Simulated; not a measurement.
Run report: MnAl$_{6}$, geometry relaxation (part 2 of 2)

Continued. System: MnAl$_{6}$ (Cmcm, 14 atoms in the cell). Method: DFT PBEsol, scalar-relativistic, plane waves, PAW, no spin polarisation; cutoff 420 eV, 8×8×4 k-mesh, Gaussian smearing of 0.1 eV. The structure derives from a Materials Project entry. It belongs to a series of runs on one base structure; here: volume × 1.10, shape and atoms relaxed.

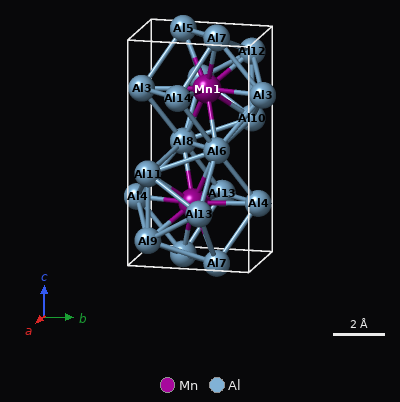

Figure 1. The geometry at step 3 of the log (ball-and-stick view of the cell of the calculation, seen slightly off an axis; atoms are numbered from 1 in the order of the input).

Output, continued
```
--- Forces (eV/Å), atoms counted from 1 ---
  atom   1  Mn     0.00000000    -0.00021250     0.00000000
  atom   2  Mn     0.00000000     0.00021250     0.00000000
  atom   3  Al     0.00030530     0.00070387     0.00000000
  atom   4  Al    -0.00030530    -0.00070387     0.00000000
  atom   5  Al    -0.00704477     0.00000000    -0.00000000
  atom   6  Al     0.00704477     0.00000000     0.00000000
  atom   7  Al     0.00704477     0.00000000     0.00000000
  atom   8  Al    -0.00704477     0.00000000     0.00000000
  atom   9  Al    -0.00000000     0.00470007     0.00873085
  atom  10  Al    -0.00000000    -0.00470007     0.00873085
  atom  11  Al    -0.00000000     0.00470007    -0.00873085
  atom  12  Al    -0.00000000    -0.00470007    -0.00873085
  atom  13  Al     0.00030530    -0.00070387     0.00000000
  atom  14  Al    -0.00030530     0.00070387     0.00000000
  max |Σ_I F_I| component: 1.04e-17 eV/Å
--- Stress (GPa, compression-positive) ---
       -8.498157       0.000000       0.000000
        0.000000      -8.476785       0.000000
        0.000000       0.000000      -8.501956
  P = ⅓ Tr σ = -8.4923 GPa (-84.923 kbar)
--- Band table (eV; the first three rows and the last of 63) ---
  k-point 0: bands = ["-70.0234", "-70.0234", "-38.9467", "-38.9467", "-38.9298", "-38.9298", "-38.9157", "-38.9154", "-2.1067", "-0.4161", "-0.2151", "3.2922", "3.3028", "3.5956", "3.7776", "4.5177", "4.5861", "4.7265", "4.7290", "4.7855", "5.2643", "5.3456", "5.3880", "5.5203", "5.8713", "6.3000", "6.9896", "7.0002", "7.0850", "7.2467", "7.4825", "7.5064", "7.9086", "8.2728", "8.7005", "9.0785", "9.2825", "9.2887", "9.8004", "10.0391", "10.0560", "10.8808", "11.0274", "11.0482", "11.1698", "11.1820", "11.6017"]
  k-point 1: bands = ["-70.0234", "-70.0234", "-38.9467", "-38.9467", "-38.9298", "-38.9298", "-38.9157", "-38.9155", "-1.9935", "-1.0972", "0.6692", "3.0109", "3.3866", "3.6696", "3.7213", "3.8654", "4.2168", "4.3816", "4.4477", "4.5684", "5.7062", "5.8521", "5.9124", "6.2075", "6.2373", "6.4344", "6.8451", "6.9977", "7.0451", "7.3073", "7.4179", "7.5775", "7.9605", "8.0076", "8.7524", "9.1014", "9.2507", "9.2549", "9.7277", "9.7436", "9.7997", "9.8767", "10.0801", "11.0139", "11.3036", "11.3601", "11.6370"]
  k-point 2: bands = ["-70.0234", "-70.0234", "-38.9467", "-38.9467", "-38.9298", "-38.9298", "-38.9156", "-38.9156", "-1.6553", "-1.6553", "1.8227", "1.8227", "3.6387", "3.6387", "3.8981", "3.8981", "4.0632", "4.0632", "4.1516", "4.1516", "6.2794", "6.2794", "6.2909", "6.2909", "6.5003", "6.5003", "7.0479", "7.0479", "7.1223", "7.1223", "7.6205", "7.6205", "7.6886", "7.6886", "9.0055", "9.0055", "9.2841", "9.2841", "9.5184", "9.5184", "9.5546", "9.5546", "10.0043", "10.0043", "11.2767", "11.2767", "12.2370"]
  k-point 62: bands = ["-70.0234", "-70.0234", "-38.9468", "-38.9468", "-38.9299", "-38.9299", "-38.9156", "-38.9156", "0.6918", "0.6918", "0.7921", "0.7921", "1.6352", "1.6352", "1.7568", "1.7568", "4.0353", "4.0353", "4.1261", "4.1261", "4.8447", "4.8447", "5.2414", "5.2414", "7.0503", "7.0503", "7.3711", "7.3711", "7.8300", "7.8300", "7.9259", "7.9259", "8.2741", "8.2741", "11.2401", "11.2401", "11.2431", "11.2431", "11.3939", "11.3939", "11.6142", "11.6142", "11.7941", "11.7941", "11.8786", "11.8786", "12.1246"]
--- Relaxed structure (3 steps of the walk, 3 accepted, 1 SCFs on fresh bases) ---
  F+E_penalty+E_count = -14033.89797974 eV   max|allowed force component| = 8.731e-3 eV/Å   (the final SCF, on the basis selected at the relaxed cell)
  cell:  # Å, volume = 231.1911 Å³
    - [3.8582966784621133, -3.3075875112211985, 0.0]
    - [3.8582966784621133, 3.3075875112211985, 0.0]
    - [0.0, 0.0, 9.058037840016238]
  atoms:
    - { symbol: Mn, position: [0.4520999087283137, 0.5479000912716863, 0.75] }
    - { symbol: Mn, position: [0.5479000912716863, 0.4520999087283137, 0.25] }
    - { symbol: Al, position: [0.5956433106335539, 0.036990853525828316, 0.75] }
    - { symbol: Al, position: [0.4043566893664463, 0.9630091464741719, 0.25] }
    - { symbol: Al, position: [0.3286241968215956, 0.3286241968215956, 0.0] }
    - { symbol: Al, position: [0.6713758031784045, 0.6713758031784045, 0.5] }
    - { symbol: Al, position: [0.6713758031784045, 0.6713758031784045, 0.0] }
    - { symbol: Al, position: [0.3286241968215956, 0.3286241968215956, 0.5] }
    - { symbol: Al, position: [0.861140263475792, 0.13885973652420824, 0.10172941196832706] }
    - { symbol: Al, position: [0.13885973652420824, 0.861140263475792, 0.6017294119683271] }
    - { symbol: Al, position: [0.861140263475792, 0.13885973652420824, 0.3982705880316729] }
    - { symbol: Al, position: [0.13885973652420824, 0.861140263475792, 0.8982705880316731] }
    - { symbol: Al, position: [0.036990853525828316, 0.5956433106335539, 0.25] }
    - { symbol: Al, position: [0.9630091464741719, 0.4043566893664463, 0.75] }
```

Trajectory as extended XYZ (Å, eV, eV/Å), 4 frames, from step=1 to step=4
```
14
Lattice="3.8608 -3.3086 0.0000 3.8608 3.3086 0.0000 0.0000 0.0000 9.0494" Properties=species:S:1:pos:R:3:forces:R:3 step=1 energy=-14033.89426 pressure_GPa=-8.63
Mn    3.8608    0.3031    6.7871    0.0000   0.0767   0.0000
Mn    3.8608   -0.3031    2.2624    0.0000  -0.0767   0.0000
Al    2.4458   -1.8678    6.7871   -0.0090   0.0485   0.0000
Al    5.2758    1.8678    2.2624    0.0090  -0.0485   0.0000
Al    2.5322    0.0000    0.0000    0.0544   0.0000   0.0000
Al    5.1893    0.0000    4.5247   -0.0544   0.0000   0.0000
Al    5.1893    0.0000    0.0000   -0.0544   0.0000   0.0000
Al    2.5322    0.0000    4.5247    0.0544   0.0000   0.0000
Al    3.8608   -2.3828    0.9149    0.0000   0.0394   0.0582
Al    3.8608    2.3828    5.4396    0.0000  -0.0394   0.0582
Al    3.8608   -2.3828    3.6099    0.0000   0.0394  -0.0582
Al    3.8608    2.3828    8.1346    0.0000  -0.0394  -0.0582
Al    2.4458    1.8678    2.2624   -0.0090  -0.0485   0.0000
Al    5.2758   -1.8678    6.7871    0.0090   0.0485   0.0000
14
Lattice="3.8550 -3.3139 0.0000 3.8550 3.3139 0.0000 0.0000 0.0000 9.0486" Properties=species:S:1:pos:R:3:forces:R:3 step=2 energy=-14033.89744 pressure_GPa=-8.47
Mn    3.8550    0.3190    6.7864    0.0000   0.0066   0.0000
Mn    3.8550   -0.3190    2.2621    0.0000  -0.0066   0.0000
Al    2.4392   -1.8473    6.7864   -0.0017  -0.0141   0.0000
Al    5.2708    1.8473    2.2621    0.0017   0.0141   0.0000
Al    2.5335    0.0000    0.0000   -0.0110   0.0000   0.0000
Al    5.1764    0.0000    4.5243    0.0110   0.0000   0.0000
Al    5.1764    0.0000    0.0000    0.0110   0.0000   0.0000
Al    2.5335    0.0000    4.5243   -0.0110   0.0000   0.0000
Al    3.8550   -2.3926    0.9191    0.0000  -0.0012   0.0028
Al    3.8550    2.3926    5.4434    0.0000   0.0012   0.0028
Al    3.8550   -2.3926    3.6052    0.0000  -0.0012  -0.0028
Al    3.8550    2.3926    8.1295    0.0000   0.0012  -0.0028
Al    2.4392    1.8473    2.2621   -0.0017   0.0141   0.0000
Al    5.2708   -1.8473    6.7864    0.0017  -0.0141   0.0000
14
Lattice="3.8583 -3.3076 0.0000 3.8583 3.3076 0.0000 0.0000 0.0000 9.0580" Properties=species:S:1:pos:R:3:forces:R:3 step=3 energy=-14033.89798 pressure_GPa=-8.49
Mn    3.8583    0.3169    6.7935    0.0000  -0.0002   0.0000
Mn    3.8583   -0.3169    2.2645    0.0000   0.0002   0.0000
Al    2.4409   -1.8478    6.7935    0.0003   0.0007   0.0000
Al    5.2757    1.8478    2.2645   -0.0003  -0.0007   0.0000
Al    2.5359    0.0000    0.0000   -0.0070   0.0000   0.0000
Al    5.1807    0.0000    4.5290    0.0070   0.0000   0.0000
Al    5.1807    0.0000    0.0000    0.0070   0.0000   0.0000
Al    2.5359    0.0000    4.5290   -0.0070   0.0000   0.0000
Al    3.8583   -2.3890    0.9215    0.0000   0.0047   0.0087
Al    3.8583    2.3890    5.4505    0.0000  -0.0047   0.0087
Al    3.8583   -2.3890    3.6075    0.0000   0.0047  -0.0087
Al    3.8583    2.3890    8.1366    0.0000  -0.0047  -0.0087
Al    2.4409    1.8478    2.2645    0.0003  -0.0007   0.0000
Al    5.2757   -1.8478    6.7935   -0.0003   0.0007   0.0000
14
Lattice="3.8583 -3.3076 0.0000 3.8583 3.3076 0.0000 0.0000 0.0000 9.0580" Properties=species:S:1:pos:R:3:forces:R:3 step=4 energy=-14033.89798 pressure_GPa=-8.49
Mn    3.8583    0.3169    6.7935    0.0000  -0.0002   0.0000
Mn    3.8583   -0.3169    2.2645    0.0000   0.0002   0.0000
Al    2.4409   -1.8478    6.7935    0.0003   0.0007   0.0000
Al    5.2757    1.8478    2.2645   -0.0003  -0.0007   0.0000
Al    2.5359    0.0000    0.0000   -0.0070   0.0000   0.0000
Al    5.1807    0.0000    4.5290    0.0070   0.0000   0.0000
Al    5.1807    0.0000    0.0000    0.0070   0.0000   0.0000
Al    2.5359    0.0000    4.5290   -0.0070   0.0000   0.0000
Al    3.8583   -2.3890    0.9215    0.0000   0.0047   0.0087
Al    3.8583    2.3890    5.4505    0.0000  -0.0047   0.0087
Al    3.8583   -2.3890    3.6075    0.0000   0.0047  -0.0087
Al    3.8583    2.3890    8.1366    0.0000  -0.0047  -0.0087
Al    2.4409    1.8478    2.2645    0.0003  -0.0007   0.0000
Al    5.2757   -1.8478    6.7935   -0.0003   0.0007   0.0000
```

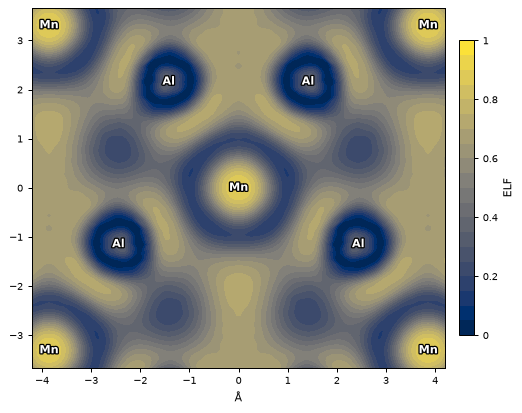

Figure 2. ELF on the (001) plane of the conventional cell. Mn–Al (2.59 Å): the ELF is about 0.50 at the midpoint (metallic bonding. Mn–Al (2.70 Å): the ELF is about 0.50 at the midpoint (nearly free electrons, as in a simple metal). The strong features right at Mn lie inside the PAW spheres (semicore, d or f shells) and say nothing about bonding. In a PAW calculation such maps are meaningful between the atoms, not at the nuclei.

The run was set up as follows.

Input file
```yaml
crystal:
  lattice:
    - [3.8607685169, -3.3086174369, 0.0]
    - [3.8607685169, 3.3086174369, 0.0]
    - [0.0, 0.0, 9.0494206415]
  atoms:
    - { symbol: Mn, position: [0.4541975019, 0.5458024981, 0.75] }
    - { symbol: Mn, position: [0.5458024981, 0.4541975019, 0.25] }
    - { symbol: Al, position: [0.5990182303, 0.0344792082, 0.75] }
    - { symbol: Al, position: [0.4009817697, 0.9655207918, 0.25] }
    - { symbol: Al, position: [0.3279427345, 0.3279427345, 0.0] }
    - { symbol: Al, position: [0.6720572655, 0.6720572655, 0.5] }
    - { symbol: Al, position: [0.6720572655, 0.6720572655, 0.0] }
    - { symbol: Al, position: [0.3279427345, 0.3279427345, 0.5] }
    - { symbol: Al, position: [0.8600931092, 0.1399068908, 0.1010957978] }
    - { symbol: Al, position: [0.1399068908, 0.8600931092, 0.6010957978] }
    - { symbol: Al, position: [0.8600931092, 0.1399068908, 0.3989042022] }
    - { symbol: Al, position: [0.1399068908, 0.8600931092, 0.8989042022] }
    - { symbol: Al, position: [0.0344792082, 0.5990182303, 0.25] }
    - { symbol: Al, position: [0.9655207918, 0.4009817697, 0.75] }
basis:
  ecutwfc: 420
kpoints:
  mp_grid: { grid: [8, 8, 4] }
hamiltonian:
  xc: pbesol
scf:
  occupations: { method: gaussian, width: 0.1 }
output:
  forces: true
  stress: true
  eigenvalues: true
  write_density: true
  write_potential: true
  elf: true
  volumetric_format: npy
relax:
  adjacent_minimum: "off"
  f_tol: 0.01
  max_steps: 30
  cell: { stress_tol: 0.1, fix: [volume] }
```

Command:
```bash
dft run input.yaml --threads 4 --pin off --max-ram 10240MiB --backend cpu --events-out ev --progress --plain --runs-dir out
```

Results in brief

| quantity | value |
| --- | --- |
| outcome | converged |
| space group (tolerance 0.01 Å) | Cmcm (63) |
| electrons treated | 66 |
| free energy | −14033.8980 eV |
| Fermi energy | 8.295 eV |
| gap on the k-point mesh | none (metallic) |
| pressure | −8.49 GPa |
| final volume | 231.19 Å³ |
| largest force (length of the vector) at the end | 0.010 eV/Å |
| final cell | a = 5.082 Å, b = 5.082 Å, c = 9.058 Å, α = 90.00°, β = 90.00°, γ = 81.21° |
| hardware | 4 threads of Oxide Virtual Turin-like (Zen 5), 32 GiB of memory available, shared host |
| wall time | 24 s (CPU time 88 s) |
| peak memory | 1 GiB |

The run has no spin polarisation, so a magnetic state may lie lower. The cell is under a tension of 8.5 GPa at this level, so it is not at its equilibrium volume.
